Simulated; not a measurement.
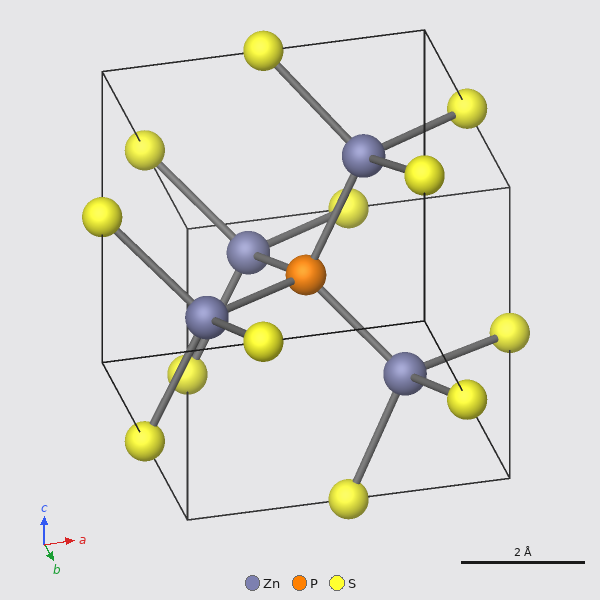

Shown here is a ball-and-stick view of the crystal, taken from a general direction. One supercell is framed, with atoms on its boundary repeated. The host is ZnS, in a cell of 8 sites, and the cell carries a charge of -1.

Q: How does this supercell depart from the perfect host?

A: Phosphorus on a sulfur site (a substitutional impurity). It is bonded to four Zn in a tetrahedral arrangement at about 2.3 Å.

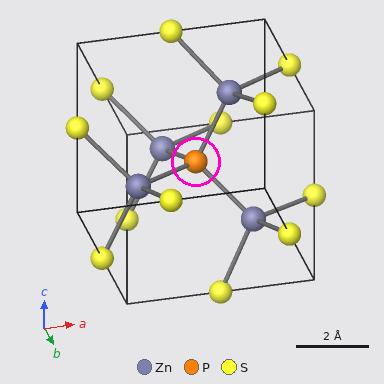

The same cell with a ring at the defect's site.

The atoms were relaxed in the host's cell with DFT PBE, scalar-relativistic, plane waves, PAW.

The PBE relaxation behind this (8 atoms in its input) took 1.8 s of wall time on 4 threads of Intel Xeon Platinum 8581C (Emerald Rapids), with a peak memory of 0.44 GiB. The machine was shared, and the program was a development build.
